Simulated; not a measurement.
Single-point calculation, with input and output: C₁₀N (part 2 of 3)

The same run, continued: C₁₀N (slab, 11 atoms in the cell); DFT PBE, scalar-relativistic, plane waves, PAW, PAW set soft_1, spin-polarised; cutoff 420 eV, 7×3×1 k-mesh, Gaussian smearing of 0.1 eV, collinear spins. The structure derives from a Materials Project entry.

Geometry of the input (Å; fractional positions):
```
4.2718  0.0000  0.0000
-2.1359  8.6111  0.0000
0.0000  0.0000  21.7788
C  0.1564  0.9795  0.1837
C  0.8231  0.9795  0.1837
C  0.6462  0.9590  0.2397
C  0.3128  0.9590  0.2397
C  0.1338  0.9384  0.2957
C  0.8046  0.9384  0.2957
C  0.6222  0.9177  0.3519
C  0.2954  0.9177  0.3519
C  0.0947  0.8988  0.4031
C  0.8041  0.8988  0.4031
N  0.3447  1.1488  0.5193
```

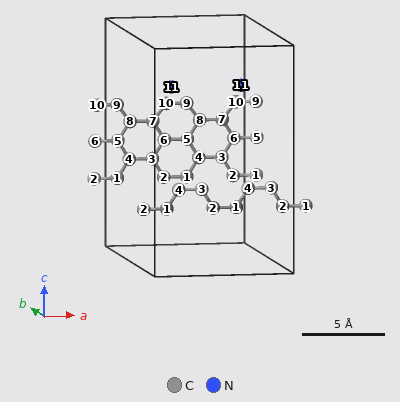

Figure 1. The structure (ball-and-stick view of the 2 × 1 repeat of the cell, with the vacuum cut short, seen slightly off an axis; neighbours outside the cell are drawn fainter; atoms are numbered from 1 in the order of the input). An atom can appear more than once, as a periodic image.

What the program printed, continued
```
SCF iter   1: F=—  HF=-2884.776248 eV  |F-HF|=—  |Δ(HF+E_count)|=         —  Δρ=2.19e-2 (↑2.19e-2 ↓2.19e-2)  dr2=1.53e1  dr2_m=1.28e-2  M=2.981 μB ∫|m|=3.017 μB  β_m=0.30  ethr=3.10e-3  p=0.000 e·Å  D=5.19e-8 V/Å  ΔV_dip=-0.00 eV  dr2_dipole=1.12e-3  V_vac-E_F(+/−)=8.27/8.27 eV  ⟨swp⟩=7.9  Hψ=4034  notcnv=0  defer=13
efield: sawtooth ramp at fractional position 0.8315 (placed from the atoms, in the widest stretch of the axis that holds none; the zero of the levels goes with the place), width 0.0400; the density the first Hamiltonian is built on has a dipole p = 0.000 e·Å; the dipole correction subtracts the counter field D = 5.19e-8 V/Å, which shifts the + side's vacuum level by -0.00 eV against the − side's; the planar-averaged density in the ramp window peaks in size at 4.0e-7 e/Å³
preconditioner: auto → Resta (q_TF=auto, 1.688 Å⁻¹)  ε∞=1.4  [insulator: Δε(μ)=0.510 eV  Ē_g=12.451 eV  σ=0.100 eV  W_gap=0.55  n_scr=62 (ndim 8)  ℏωp=8.3 eV  f_vac=0.748  D(μ)=4.34/eV (n_scr^D=16)  ε∞_Penn≈1.4  vacuum switching on, ρ_ref=1.1e-2 e/Å³]
spin=Collinear: Resta preconditioning applied to the charge; magnetization (m = ρ↑ − ρ↓) channel mixes plain (no charge-response kernel on spin).
SCF iter   2: F=—  HF=-2880.522047 eV  |F-HF|=—  |Δ(HF+E_count)|=    4.25e0  Δρ=1.34e-2 (↑1.34e-2 ↓1.33e-2)  dr2=4.98e0  dr2_m=5.51e-3  M=2.991 μB ∫|m|=3.014 μB  β_m=0.30  ethr=3.10e-3  p=-0.027 e·Å  D=-6.01e-3 V/Å  ΔV_dip=0.13 eV  dr2_dipole=5.09e-2  V_vac-E_F(+/−)=7.41/7.28 eV  ⟨swp⟩=2.5  Hψ=1615  notcnv=0  defer=132  κ⁻¹=1.0e0(r=1)
preconditioner: auto → LDOS  [metal: Δε(μ)=0.006 eV  Ē_g=12.372 eV  σ=0.100 eV  W_gap=0.03  n_scr=62 (ndim 8)  ℏωp=8.6 eV  f_vac=0.756  D(μ)=3.23/eV (n_scr^D=10)]
spin=Collinear: LDOS preconditioning applied to the charge; magnetization (m = ρ↑ − ρ↓) channel mixes plain (no charge-response kernel on spin).
SCF iter   3: F=—  HF=-2878.774792 eV  |F-HF|=—  |Δ(HF+E_count)|=    1.75e0  Δρ=5.37e-3 (↑5.37e-3 ↓5.37e-3)  dr2=1.37e0  dr2_m=2.46e-3  M=2.984 μB ∫|m|=3.014 μB  β_m=0.30  ethr=3.10e-3  p=0.008 e·Å  D=1.72e-3 V/Å  ΔV_dip=-0.04 eV  dr2_dipole=1.61e-1  V_vac-E_F(+/−)=6.23/6.27 eV  ⟨swp⟩=2.2  Hψ=1582  notcnv=0  defer=145  κ⁻¹=1.8e-2(r=2)
SCF iter   4: F=—  HF=-2878.621552 eV  |F-HF|=—  |Δ(HF+E_count)|=   1.53e-1  Δρ=2.30e-3 (↑2.30e-3 ↓2.29e-3)  dr2=1.92e-1  dr2_m=1.27e-3  M=2.977 μB ∫|m|=3.024 μB  β_m=0.30  ethr=3.04e-3  p=0.133 e·Å  D=3.00e-2 V/Å  ΔV_dip=-0.65 eV  dr2_dipole=2.29e-4  V_vac-E_F(+/−)=5.74/6.39 eV  ⟨swp⟩=2.1  Hψ=992  notcnv=0  defer=145  κ⁻¹=6.9e-3(r=3)
SCF iter   5: F=—  HF=-2878.584359 eV  |F-HF|=—  |Δ(HF+E_count)|=   3.72e-2  Δρ=1.06e-3 (↑1.01e-3 ↓1.06e-3)  dr2=3.18e-2  dr2_m=7.28e-4  M=2.971 μB ∫|m|=3.030 μB  β_m=0.30  ethr=4.27e-4  p=0.116 e·Å  D=2.63e-2 V/Å  ΔV_dip=-0.57 eV  dr2_dipole=2.11e-3  V_vac-E_F(+/−)=5.61/6.18 eV  ⟨swp⟩=2.1  Hψ=1280  notcnv=0  defer=146  κ⁻¹=1.8e-3(r=4)
SCF iter   6: F=—  HF=-2878.585381 eV  |F-HF|=—  |Δ(HF+E_count)|=   1.02e-3  Δρ=5.17e-4 (↑4.49e-4 ↓5.17e-4)  dr2=6.27e-3  dr2_m=4.37e-4  M=2.960 μB ∫|m|=3.040 μB  β_m=0.30  ethr=7.08e-5  p=0.122 e·Å  D=2.74e-2 V/Å  ΔV_dip=-0.60 eV  dr2_dipole=5.50e-4  V_vac-E_F(+/−)=5.60/6.20 eV  ⟨swp⟩=1.7  Hψ=970  notcnv=0  defer=146  κ⁻¹=2.7e-4(r=5)
SCF iter   7: F=—  HF=-2878.587234 eV  |F-HF|=—  |Δ(HF+E_count)|=   1.85e-3  Δρ=3.05e-4 (↑2.37e-4 ↓3.05e-4)  dr2=9.66e-4  dr2_m=3.40e-4  M=2.948 μB ∫|m|=3.051 μB  β_m=1.20  ethr=1.39e-5  p=0.126 e·Å  D=2.85e-2 V/Å  ΔV_dip=-0.62 eV  dr2_dipole=5.88e-5  V_vac-E_F(+/−)=5.57/6.19 eV  ⟨swp⟩=1.7  Hψ=698  notcnv=0  defer=146
Mixer restart at iter 7: flushing history
spin-set hold released at iteration 7 (site moments contracting): the magnetisation degrees of freedom join the quasi-Newton model from the next iteration; the mixer history was flushed
SCF iter   8: F=—  HF=-2878.588741 eV  |F-HF|=—  |Δ(HF+E_count)|=   1.51e-3  Δρ=3.56e-4 (↑2.54e-4 ↓3.56e-4)  dr2=6.91e-4  dr2_m=5.76e-4  M=2.896 μB ∫|m|=3.103 μB  β_m=0.65  ethr=2.15e-6  p=0.126 e·Å  D=2.84e-2 V/Å  ΔV_dip=-0.62 eV  dr2_dipole=5.70e-5  V_vac-E_F(+/−)=5.57/6.19 eV  ⟨swp⟩=2.0  Hψ=995  notcnv=0  defer=146
density mixer auto → msr1: a metal under ldos (density of states about μ 0.36 of a free-electron gas's, 62 screened modes)
SCF iter   9: F=—  HF=-2878.592536 eV  |F-HF|=—  |Δ(HF+E_count)|=   3.80e-3  Δρ=4.96e-4 (↑3.94e-4 ↓4.96e-4)  dr2=5.19e-4  dr2_m=1.43e-3  M=2.792 μB ∫|m|=3.208 μB  β_m=0.82  ethr=1.54e-6  p=0.124 e·Å  D=2.81e-2 V/Å  ΔV_dip=-0.61 eV  dr2_dipole=9.21e-5  V_vac-E_F(+/−)=5.57/6.19 eV  ⟨swp⟩=2.6  Hψ=1110  notcnv=0  defer=146
SCF iter  10: F=—  HF=-2878.595858 eV  |F-HF|=—  |Δ(HF+E_count)|=   3.32e-3  Δρ=3.58e-4 (↑2.78e-4 ↓3.58e-4)  dr2=3.45e-4  dr2_m=7.27e-4  M=2.739 μB ∫|m|=3.263 μB  β_m=0.82  ethr=1.15e-6  p=0.127 e·Å  D=2.88e-2 V/Å  ΔV_dip=-0.63 eV  dr2_dipole=6.39e-5  V_vac-E_F(+/−)=5.56/6.18 eV  ⟨swp⟩=2.8  Hψ=1106  notcnv=0  defer=146
SCF iter  11: F=—  HF=-2878.596897 eV  |F-HF|=—  |Δ(HF+E_count)|=   1.04e-3  Δρ=2.00e-4 (↑2.00e-4 ↓1.69e-4)  dr2=1.35e-4  dr2_m=2.25e-4  M=2.717 μB ∫|m|=3.297 μB  β_m=0.70  ethr=7.66e-7  p=0.133 e·Å  D=3.01e-2 V/Å  ΔV_dip=-0.66 eV  dr2_dipole=1.06e-6  V_vac-E_F(+/−)=5.53/6.18 eV  ⟨swp⟩=3.1  Hψ=1268  notcnv=0  defer=146
SCF iter  12: F=—  HF=-2878.597071 eV  |F-HF|=—  |Δ(HF+E_count)|=   1.74e-4  Δρ=1.13e-4 (↑1.13e-4 ↓1.02e-4)  dr2=5.50e-6  dr2_m=8.38e-5  M=2.718 μB ∫|m|=3.295 μB  β_m=0.85  ethr=3.01e-7  p=0.134 e·Å  D=3.02e-2 V/Å  ΔV_dip=-0.66 eV  dr2_dipole=3.25e-8  V_vac-E_F(+/−)=5.53/6.18 eV  ⟨swp⟩=2.0  Hψ=1176  notcnv=0  defer=146
SCF iter  13: F=—  HF=-2878.597103 eV  |F-HF|=—  |Δ(HF+E_count)|=   3.13e-5  Δρ=6.70e-5 (↑6.70e-5 ↓6.60e-5)  dr2=1.03e-5  dr2_m=3.10e-5  M=2.722 μB ∫|m|=3.287 μB  β_m=0.67  ethr=1.22e-8  p=0.133 e·Å  D=3.00e-2 V/Å  ΔV_dip=-0.65 eV  dr2_dipole=3.30e-9  V_vac-E_F(+/−)=5.53/6.18 eV  ⟨swp⟩=4.0  Hψ=1550  notcnv=0  defer=146
SCF iter  14: F=—  HF=-2878.597138 eV  |F-HF|=—  |Δ(HF+E_count)|=   3.54e-5  Δρ=3.73e-5 (↑3.73e-5 ↓3.56e-5)  dr2=7.91e-7  dr2_m=9.63e-6  M=2.721 μB ∫|m|=3.289 μB  β_m=0.84  ethr=1.22e-8  p=0.133 e·Å  D=3.01e-2 V/Å  ΔV_dip=-0.65 eV  dr2_dipole=2.98e-10  V_vac-E_F(+/−)=5.53/6.18 eV  ⟨swp⟩=2.8  Hψ=1124  notcnv=0  defer=146
SCF iter  15: F=—  HF=-2878.597154 eV  |F-HF|=—  |Δ(HF+E_count)|=   1.61e-5  Δρ=2.19e-5 (↑2.19e-5 ↓1.76e-5)  dr2=1.34e-6  dr2_m=2.73e-6  M=2.720 μB ∫|m|=3.292 μB  β_m=0.70  ethr=1.76e-9  p=0.133 e·Å  D=3.01e-2 V/Å  ΔV_dip=-0.66 eV  dr2_dipole=4.56e-9  V_vac-E_F(+/−)=5.53/6.18 eV  ⟨swp⟩=3.5  Hψ=1483  notcnv=0  defer=146
SCF iter  16: F=-2878.597199 eV  HF=-2878.597191 eV  |F-HF|=7.69e-6  |Δ(HF+E_count)|=   3.71e-5  Δρ=3.81e-5 (↑3.81e-5 ↓3.47e-5)  dr2=3.79e-6  dr2_m=9.26e-6  M=2.720 μB ∫|m|=3.295 μB  β_m=0.88  ethr=1.76e-9  p=0.134 e·Å  D=3.02e-2 V/Å  ΔV_dip=-0.66 eV  dr2_dipole=2.93e-7  V_vac-E_F(+/−)=5.53/6.18 eV  ⟨swp⟩=4.0  Hψ=1603  notcnv=0  defer=146  recentre
SCF iter  17: F=-2878.597189 eV  HF=-2878.597183 eV  |F-HF|=6.11e-6  |Δ(HF+E_count)|=   8.62e-6  Δρ=2.93e-5 (↑2.93e-5 ↓2.66e-5)  dr2=5.24e-7  dr2_m=5.66e-6  M=2.720 μB ∫|m|=3.293 μB  β_m=0.88  ethr=1.76e-9  p=0.133 e·Å  D=3.01e-2 V/Å  ΔV_dip=-0.66 eV  dr2_dipole=8.08e-10  V_vac-E_F(+/−)=5.53/6.18 eV  ⟨swp⟩=3.0  Hψ=1448  notcnv=0  defer=146
SCF iter  18: F=-2878.597247 eV  HF=-2878.597233 eV  |F-HF|=1.41e-5  |Δ(HF+E_count)|=   5.06e-5  Δρ=4.69e-5 (↑4.69e-5 ↓3.69e-5)  dr2=1.19e-6  dr2_m=1.29e-5  M=2.720 μB ∫|m|=3.295 μB  β_m=0.97  ethr=1.17e-9  p=0.133 e·Å  D=3.01e-2 V/Å  ΔV_dip=-0.66 eV  dr2_dipole=2.64e-9  V_vac-E_F(+/−)=5.53/6.18 eV  ⟨swp⟩=4.0  Hψ=1603  notcnv=0  defer=146
SCF iter  19: F=-2878.597399 eV  HF=-2878.597364 eV  |F-HF|=3.44e-5  |Δ(HF+E_count)|=   1.31e-4  Δρ=6.77e-5 (↑6.77e-5 ↓6.16e-5)  dr2=9.77e-7  dr2_m=3.05e-5  M=2.720 μB ∫|m|=3.298 μB  β_m=0.98  ethr=1.17e-9  p=0.133 e·Å  D=3.01e-2 V/Å  ΔV_dip=-0.66 eV  dr2_dipole=1.29e-11  V_vac-E_F(+/−)=5.53/6.18 eV  ⟨swp⟩=4.3  Hψ=1844  notcnv=0  defer=146
SCF iter  20: F=-2878.597807 eV  HF=-2878.597721 eV  |F-HF|=8.57e-5  |Δ(HF+E_count)|=   3.57e-4  Δρ=1.10e-4 (↑1.10e-4 ↓9.80e-5)  dr2=4.06e-6  dr2_m=7.85e-5  M=2.720 μB ∫|m|=3.305 μB  β_m=0.99  ethr=1.17e-9  p=0.133 e·Å  D=3.01e-2 V/Å  ΔV_dip=-0.66 eV  dr2_dipole=1.56e-7  V_vac-E_F(+/−)=5.52/6.18 eV  ⟨swp⟩=4.5  Hψ=2025  notcnv=0  defer=146
SCF iter  21: F=-2878.598940 eV  HF=-2878.598720 eV  |F-HF|=2.20e-4  |Δ(HF+E_count)|=   9.99e-4  Δρ=1.76e-4 (↑1.76e-4 ↓1.55e-4)  dr2=8.81e-6  dr2_m=2.00e-4  M=2.721 μB ∫|m|=3.318 μB  β_m=1.00  ethr=1.17e-9  p=0.133 e·Å  D=3.00e-2 V/Å  ΔV_dip=-0.65 eV  dr2_dipole=4.61e-7  V_vac-E_F(+/−)=5.52/6.17 eV  ⟨swp⟩=5.4  Hψ=2188  notcnv=0  defer=146
SCF iter  22: F=-2878.601927 eV  HF=-2878.601447 eV  |F-HF|=4.80e-4  |Δ(HF+E_count)|=   2.73e-3  Δρ=2.59e-4 (↑2.59e-4 ↓2.51e-4)  dr2=4.92e-5  dr2_m=4.68e-4  M=2.722 μB ∫|m|=3.393 μB  β_m=1.00  ethr=1.17e-9  p=0.132 e·Å  D=2.98e-2 V/Å  ΔV_dip=-0.65 eV  dr2_dipole=7.01e-6  V_vac-E_F(+/−)=5.50/6.15 eV  ⟨swp⟩=5.6  Hψ=2355  notcnv=0  defer=146
SCF iter  23: F=-2878.608156 eV  HF=-2878.608096 eV  |F-HF|=6.03e-5  |Δ(HF+E_count)|=   6.65e-3  Δρ=3.78e-4 (↑3.21e-4 ↓3.78e-4)  dr2=8.13e-4  dr2_m=7.71e-4  M=2.726 μB ∫|m|=3.607 μB  β_m=0.86  ethr=1.17e-9  p=0.131 e·Å  D=2.96e-2 V/Å  ΔV_dip=-0.65 eV  dr2_dipole=1.35e-4  V_vac-E_F(+/−)=5.44/6.08 eV  ⟨swp⟩=6.0  Hψ=2535  notcnv=0  defer=146
SCF iter  24: F=-2878.610698 eV  HF=-2878.615333 eV  |F-HF|=4.64e-3  |Δ(HF+E_count)|=   7.24e-3  Δρ=4.77e-4 (↑3.17e-4 ↓4.77e-4)  dr2=5.21e-3  dr2_m=5.64e-4  M=2.733 μB ∫|m|=3.813 μB  β_m=0.78  ethr=1.17e-9  p=0.130 e·Å  D=2.94e-2 V/Å  ΔV_dip=-0.64 eV  dr2_dipole=9.21e-4  V_vac-E_F(+/−)=5.34/5.99 eV  ⟨swp⟩=6.0  Hψ=2656  notcnv=0  defer=150
SCF iter  25: F=-2878.602572 eV  HF=-2878.618421 eV  |F-HF|=1.58e-2  |Δ(HF+E_count)|=   3.09e-3  Δρ=5.90e-4 (↑5.04e-4 ↓5.90e-4)  dr2=1.61e-2  dr2_m=4.84e-4  M=2.739 μB ∫|m|=3.975 μB  β_m=0.78  ethr=1.17e-9  p=0.129 e·Å  D=2.92e-2 V/Å  ΔV_dip=-0.64 eV  dr2_dipole=2.98e-3  V_vac-E_F(+/−)=5.26/5.89 eV  ⟨swp⟩=6.1  Hψ=2633  notcnv=0  defer=152  recentre
SCF iter  26: F=-2878.602585 eV  HF=-2878.602074 eV  |F-HF|=5.12e-4  |Δ(HF+E_count)|=   1.63e-2  Δρ=3.08e-4 (↑3.08e-4 ↓2.35e-4)  dr2=1.17e-4  dr2_m=5.28e-4  M=2.722 μB ∫|m|=3.407 μB  β_m=0.78  ethr=1.17e-9  p=0.131 e·Å  D=2.96e-2 V/Å  ΔV_dip=-0.64 eV  dr2_dipole=5.11e-6  V_vac-E_F(+/−)=5.50/6.14 eV  ⟨swp⟩=7.0  Hψ=3159  notcnv=0  defer=152  recentre
SCF iter  27: F=-2878.592367 eV  HF=-2878.618307 eV  |F-HF|=2.59e-2  |Δ(HF+E_count)|=   1.62e-2  Δρ=6.44e-4 (↑4.18e-4 ↓6.44e-4)  dr2=2.37e-2  dr2_m=7.48e-4  M=2.741 μB ∫|m|=4.020 μB  β_m=0.78  ethr=1.17e-9  p=0.133 e·Å  D=3.00e-2 V/Å  ΔV_dip=-0.65 eV  dr2_dipole=5.76e-3  V_vac-E_F(+/−)=5.21/5.86 eV  ⟨swp⟩=7.2  Hψ=3535  notcnv=0  defer=152  recentre
SCF iter  28: F=-2878.606639 eV  HF=-2878.617179 eV  |F-HF|=1.05e-2  |Δ(HF+E_count)|=   1.13e-3  Δρ=5.05e-4 (↑2.24e-4 ↓5.05e-4)  dr2=9.92e-3  dr2_m=4.68e-4  M=2.737 μB ∫|m|=3.878 μB  β_m=0.30  ethr=1.17e-9  p=0.132 e·Å  D=2.99e-2 V/Å  ΔV_dip=-0.65 eV  dr2_dipole=2.20e-3  V_vac-E_F(+/−)=5.30/5.95 eV  ⟨swp⟩=6.0  Hψ=2575  notcnv=0  defer=152  recentre
SCF iter  29: F=-2878.613019 eV  HF=-2878.615276 eV  |F-HF|=2.26e-3  |Δ(HF+E_count)|=   1.90e-3  Δρ=3.69e-4 (↑2.71e-4 ↓3.69e-4)  dr2=2.70e-3  dr2_m=4.25e-4  M=2.733 μB ∫|m|=3.831 μB  β_m=0.03  ethr=1.17e-9  p=0.126 e·Å  D=2.85e-2 V/Å  ΔV_dip=-0.62 eV  dr2_dipole=5.51e-4  V_vac-E_F(+/−)=5.35/5.97 eV  ⟨swp⟩=5.3  Hψ=2229  notcnv=0  defer=152
SCF iter  30: F=-2878.615108 eV  HF=-2878.615159 eV  |F-HF|=5.10e-5  |Δ(HF+E_count)|=   1.17e-4  Δρ=2.32e-4 (↑2.32e-4 ↓1.94e-4)  dr2=4.62e-4  dr2_m=2.57e-4  M=2.733 μB ∫|m|=3.849 μB  β_m=0.27  ethr=1.17e-9  p=0.118 e·Å  D=2.67e-2 V/Å  ΔV_dip=-0.58 eV  dr2_dipole=9.72e-5  V_vac-E_F(+/−)=5.37/5.95 eV  ⟨swp⟩=4.5  Hψ=2135  notcnv=0  defer=152
SCF iter  31: F=-2878.615875 eV  HF=-2878.616216 eV  |F-HF|=3.41e-4  |Δ(HF+E_count)|=   1.06e-3  Δρ=1.41e-4 (↑1.40e-4 ↓1.41e-4)  dr2=5.10e-4  dr2_m=8.39e-5  M=2.737 μB ∫|m|=3.934 μB  β_m=0.59  ethr=1.17e-9  p=0.113 e·Å  D=2.54e-2 V/Å  ΔV_dip=-0.55 eV  dr2_dipole=1.27e-4  V_vac-E_F(+/−)=5.34/5.90 eV  ⟨swp⟩=5.6  Hψ=2393  notcnv=0  defer=152
SCF iter  32: F=-2878.613506 eV  HF=-2878.613582 eV  |F-HF|=7.52e-5  |Δ(HF+E_count)|=   2.63e-3  Δρ=3.06e-4 (↑3.06e-4 ↓1.55e-4)  dr2=5.66e-4  dr2_m=3.66e-4  M=2.733 μB ∫|m|=3.782 μB  β_m=0.59  ethr=1.17e-9  p=0.111 e·Å  D=2.50e-2 V/Å  ΔV_dip=-0.54 eV  dr2_dipole=6.81e-5  V_vac-E_F(+/−)=5.43/5.98 eV  ⟨swp⟩=5.9  Hψ=2535  notcnv=0  defer=152  recentre
SCF iter  33: F=-2878.616358 eV  HF=-2878.616336 eV  |F-HF|=2.21e-5  |Δ(HF+E_count)|=   2.75e-3  Δρ=5.67e-5 (↑5.67e-5 ↓4.80e-5)  dr2=6.39e-6  dr2_m=1.94e-5  M=2.740 μB ∫|m|=3.956 μB  β_m=0.80  ethr=1.17e-9  p=0.103 e·Å  D=2.33e-2 V/Å  ΔV_dip=-0.51 eV  dr2_dipole=4.04e-7  V_vac-E_F(+/−)=5.36/5.87 eV  ⟨swp⟩=6.0  Hψ=2584  notcnv=0  defer=152
SCF iter  34: F=-2878.616389 eV  HF=-2878.616385 eV  |F-HF|=3.83e-6  |Δ(HF+E_count)|=   4.87e-5  Δρ=4.22e-5 (↑3.34e-5 ↓4.22e-5)  dr2=8.53e-6  dr2_m=9.50e-6  M=2.741 μB ∫|m|=3.964 μB  β_m=0.90  ethr=1.17e-9  p=0.103 e·Å  D=2.32e-2 V/Å  ΔV_dip=-0.51 eV  dr2_dipole=2.09e-7  V_vac-E_F(+/−)=5.36/5.86 eV  ⟨swp⟩=4.1  Hψ=1943  notcnv=0  defer=152
SCF iter  35: F=-2878.616407 eV  HF=-2878.616416 eV  |F-HF|=9.27e-6  |Δ(HF+E_count)|=   3.09e-5  Δρ=3.03e-5 (↑3.03e-5 ↓2.11e-5)  dr2=1.45e-5  dr2_m=3.18e-6  M=2.742 μB ∫|m|=3.960 μB  β_m=0.82  ethr=1.17e-9  p=0.103 e·Å  D=2.32e-2 V/Å  ΔV_dip=-0.51 eV  dr2_dipole=6.88e-7  V_vac-E_F(+/−)=5.36/5.86 eV  ⟨swp⟩=4.0  Hψ=1743  notcnv=0  defer=152
SCF iter  36: F=-2878.616425 eV  HF=-2878.616424 eV  |F-HF|=1.09e-6  |Δ(HF+E_count)|=   7.67e-6  Δρ=1.21e-5 (↑1.12e-5 ↓1.21e-5)  dr2=8.68e-7  dr2_m=8.64e-7  M=2.742 μB ∫|m|=3.953 μB  β_m=0.91  ethr=1.17e-9  p=0.103 e·Å  D=2.32e-2 V/Å  ΔV_dip=-0.50 eV  dr2_dipole=3.95e-8  V_vac-E_F(+/−)=5.36/5.86 eV  ⟨swp⟩=3.4  Hψ=1587  notcnv=0  defer=152
SCF iter  37: F=-2878.616426 eV  HF=-2878.616427 eV  |F-HF|=6.25e-7  |Δ(HF+E_count)|=   3.39e-6  Δρ=8.65e-6 (↑8.65e-6 ↓5.58e-6)  dr2=1.28e-6  dr2_m=1.73e-7  M=2.742 μB ∫|m|=3.954 μB  β_m=0.78  ethr=1.17e-9  p=0.102 e·Å  D=2.31e-2 V/Å  ΔV_dip=-0.50 eV  dr2_dipole=2.21e-8  V_vac-E_F(+/−)=5.36/5.86 eV  ⟨swp⟩=3.0  Hψ=1476  notcnv=0  defer=152
```

Time and hardware: the PBE single point behind this (11 atoms in its input) needed 3.6 min of wall time on one thread of Arm Neoverse V2, with a peak memory of 1 GiB. The command was `dft run input.yaml --threads 1 --pin off --max-ram 3072MiB --backend cpu --events-out ev --progress --plain --runs-dir out`. The host was shared, so the time is rough. The program was a development build.
